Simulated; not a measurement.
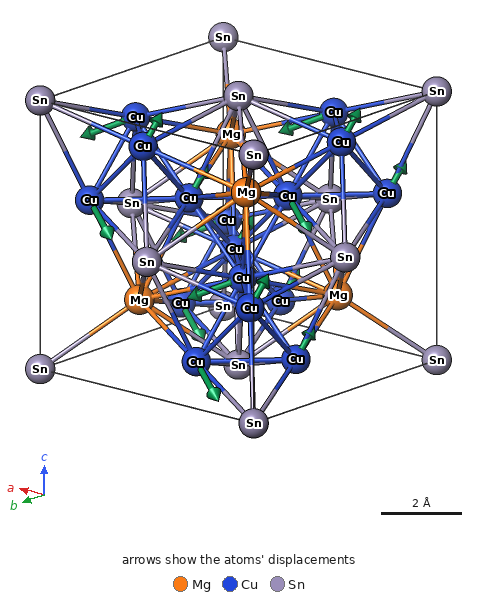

The lowest optical mode of solid MgCu₄Sn, space group F-43m (No. 216), at the zone centre. The green arrows are the displacements of the atoms (eigenvector over the root of the mass), of arbitrary overall length and sign. Style: ball-and-stick. Shown: the conventional cell (4 times the calculation's cell), from a free direction. Lengths and directions refer to the drawn axes.

These are results of DFT PBE, scalar-relativistic, plane waves, PAW, not measurements. (plane-wave cutoff 420 eV; k-point mesh 10 × 10 × 10; occupations fermi dirac; smearing width 0.15 eV; no spin polarisation)

The frequencies depend somewhat on the k-mesh and the smearing.

Q: Is this crystal at a minimum with respect to the drawn distortion?

A: Yes: this softest mode has a real frequency, and so have all others here. That speaks for this wave vector alone: the rest of the zone isn't judged here. This is the T₁ mode (triply degenerate; one member of the set is drawn) at 67 cm⁻¹, the lowest optical level, silent by symmetry (neither infrared- nor Raman-active). The Mg and Sn atoms stay at rest; atoms of one kind move against one another, with no net shift of their sublattice.

Timing: the PBE phonon run behind this took 3.9 min (wall time) on 2 threads of Intel Xeon 6975P-C (Granite Rapids), with a peak memory of 3.9 GiB. Launch command: `dft run input.yaml --threads 2 --pin off --max-ram 6144MiB --backend cpu --events-out ev --progress --plain --runs-dir out`. The host was shared, and the program was a development build.
